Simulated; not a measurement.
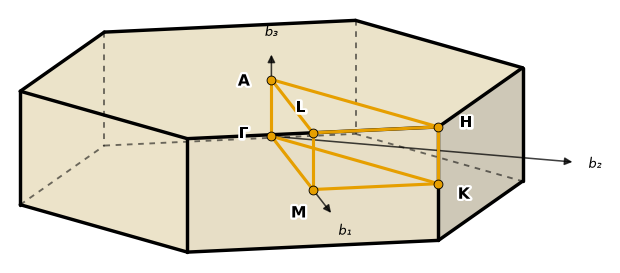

Crystal: AlAs, coordinates from a relaxation with DFT PBE, scalar-relativistic, plane waves, PAW; the starting structure was generated, so it need not be a known form of this composition. The figure shows the first Brillouin zone with its special points and a band path. Symmetry computed with spglib at a tolerance of 0.002 Å; standard conventional cell.

Labels and path follow the convention of Hinuma et al. (2017), as computed by seekpath; the arrows show the directions of the reciprocal primitive vectors b₁, b₂, b₃.

What lattice type do the shape and the labels point to?

A primitive hexagonal lattice (hP; extended symbol hP2). The zone is a hexagonal prism in its combinatorial type: 8 faces (6 with 4 edges, 2 with 6 edges), 18 edges, 12 vertices.

In which order does the conventional band path visit the special points?

Γ–M–K–Γ–A–L–H–A | L–M | H–K

The PBE cell relaxation behind this (8 atoms in its input) needed 2.2 min (wall time) on one thread of Intel Xeon at 2.5 GHz (Skylake/Cascade Lake), with a peak memory of 0.56 GiB. The host was shared with other jobs. The program was a development build.
